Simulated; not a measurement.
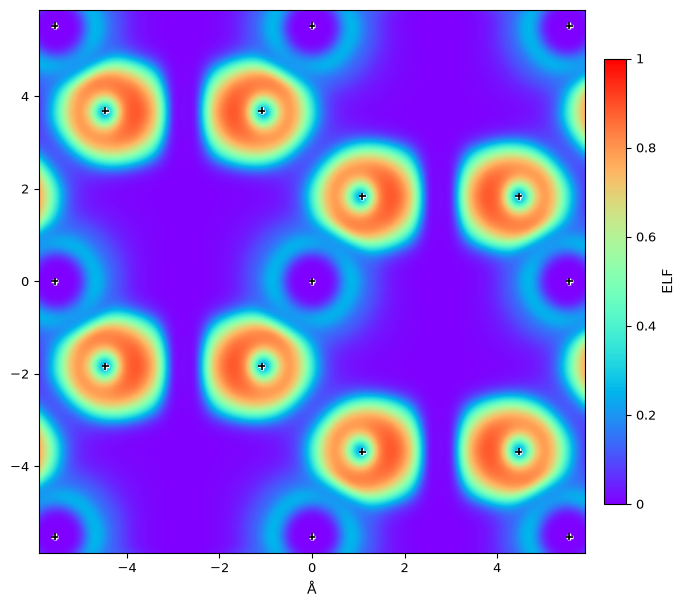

The ELF on a plane through atoms (crosses mark nuclei in the plane).

Level of theory: DFT PBE+D3(BJ), scalar-relativistic, plane waves, PAW.

Candidates:
A. SnO2, a = 3.19 Å, b = 3.19 Å, c = 11.11 Å, α = 90.00°, β = 90.00°, γ = 120.00°. Space group P6₃/mmc; a cell that goes back to a database of computed crystals (as listed there, or changed since), not necessarily the ambient phase; not relaxed (largest force 0.8 eV/Å); computed pressure about −3 GPa in this cell.
B. YBrO (slab), a = 3.82 Å, b = 3.82 Å, c = 30.91 Å, α = 90.00°, β = 90.00°, γ = 120.00°. 

Which system is this?

Answer. Candidate A: SnO2 on the (110) plane of the conventional cell, which holds Sn and O. Sn–O (2.14 Å): the ELF peaks at about 0.80 in the valence shell of O, 0.6 Å from its nucleus, and is about 0.25 at the midpoint (no localised pair shows between them).

Timing: of two timed runs behind this (PBE+D3(BJ) single point; inputs of 6 to 12 atoms), the shorter needed 4.5 s of wall time and the longer 57 s, on one thread of AMD EPYC 9R45 (Zen 5) or Intel Xeon Platinum 8488C (Sapphire Rapids). The hosts were shared with other jobs. The program was a development build.
